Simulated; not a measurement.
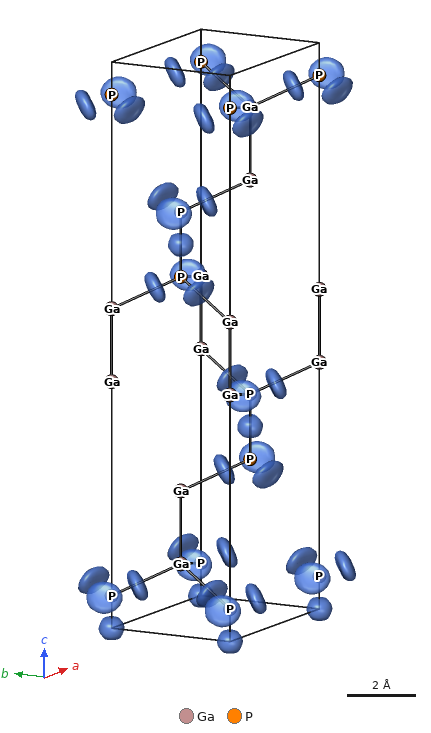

Figure 1: GaP. Isosurface of the electron localisation function at 0.85 (blue), seen at an oblique angle. Core shells and regions of very low density are left out. Sticks mark near contacts.

Space group R-3m; a cell that goes back to a database of computed crystals (as listed there, or changed since), not necessarily the ambient phase; not relaxed (largest force 0.5 eV/Å); computed pressure about 18 GPa in this cell; PAW files of the earlier set (soft_1).

These are results of DFT PBE, scalar-relativistic, plane waves, PAW, not measurements.

**Where are the electrons localised?**

The surface consists of three regions between bonded P–P atoms (shared pairs) and 18 lobes of the valence shell of P pointing towards Ga (polar bonds), counted in one cell of 12 atoms. Any copies at cell faces, edges or corners count once. Profiles from the grid: P–P (2.10 Å): the ELF peaks at about 0.90 between the atoms, as expected for a shared electron pair. Ga–P (2.27 Å): the ELF peaks at about 0.90 in the valence shell of P, 0.9 Å from its nucleus, and is about 0.75 at the midpoint.

**Does the calculation give a band gap?**

It is gapped, with a Kohn–Sham gap of 0.69 eV on the k-point mesh, an upper bound to the gap of this method.

The PBE single point behind this (4 atoms in its input) took 10 s of wall time on one thread of Intel Xeon Platinum 8259CL (Skylake/Cascade Lake), with a peak memory of 0.46 GiB. The command was `dft run input.yaml --threads 1 --pin off --max-ram 2048MiB --backend cpu --events-out ev --progress --plain --runs-dir out`. The host was shared with other jobs. The program was a development build.
